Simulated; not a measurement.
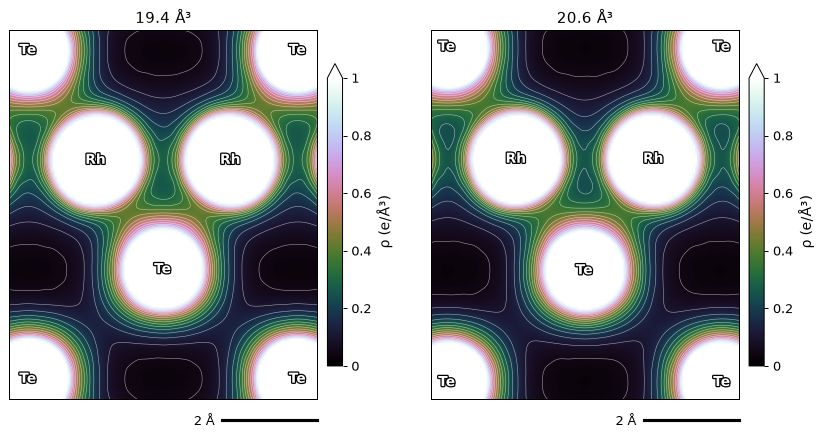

TeRh. The valence electron density of cells scaled evenly to different volumes (given per atom above each panel), on the (110) plane of each (indices in the axes of the cell below), at one length scale and on one colour scale.

Computed without spin polarisation.

Computed with an electronic-structure code, DFT r2SCAN, scalar-relativistic, plane waves, PAW.

Core electrons are frozen (PAW), and the valence fields are smoothed inside the atomic spheres.

The largest cell:

```yaml
crystal:
  lattice:
    - [4.06012, 0.00000, 0.00000]
    - [-2.03006, 3.51617, 0.00000]
    - [0.00000, 0.00000, 5.76572]
  atoms:
    - { symbol: Te, position: [0.33333, 0.66667, 0.25000] }
    - { symbol: Te, position: [0.66667, 0.33333, 0.75000] }
    - { symbol: Rh, position: [0.00000, 0.00000, 0.00000] }
    - { symbol: Rh, position: [0.00000, 0.00000, 0.50000] }
```

| volume (Å³/atom) | Te–Rh contact in the plane (Å) | ρ at its midpoint (e/Å³) | pressure (GPa) | 
| --- | --- | --- | --- |
| 19.38 | 2.697 | 0.423 | 4.4 | 
| 19.98 | 2.725 | ? | ? | 
| 20.58 | 2.752 | 0.386 | −3.7 | 

Estimate the missing row, and compare with the calculation.

Answer. Over the known rows ln ρ falls by 1.66 per Å of Te–Rh distance (the line through the two), which gives 0.404 e/Å³ at 2.725 Å; the calculation gives 0.404 e/Å³. For the pressure, a straight line in volume between the neighbouring rows gives 0.3 GPa; the calculation gives 0.0, lower because pressure rises ever faster on compression.

Wall times with 4 atoms in the input: r2SCAN fixed-volume relaxation (2 runs), 98 s to 1.8 min each; r2SCAN single point, 2.9 min. They ran on one thread of Arm Neoverse V1. Launch command: `dft run input.yaml --threads 1 --pin off --max-ram 2560MiB --backend cpu --events-out ev --progress --plain --runs-dir out`. This isn't a like-for-like benchmark. The hosts were shared, and the program was a development build.
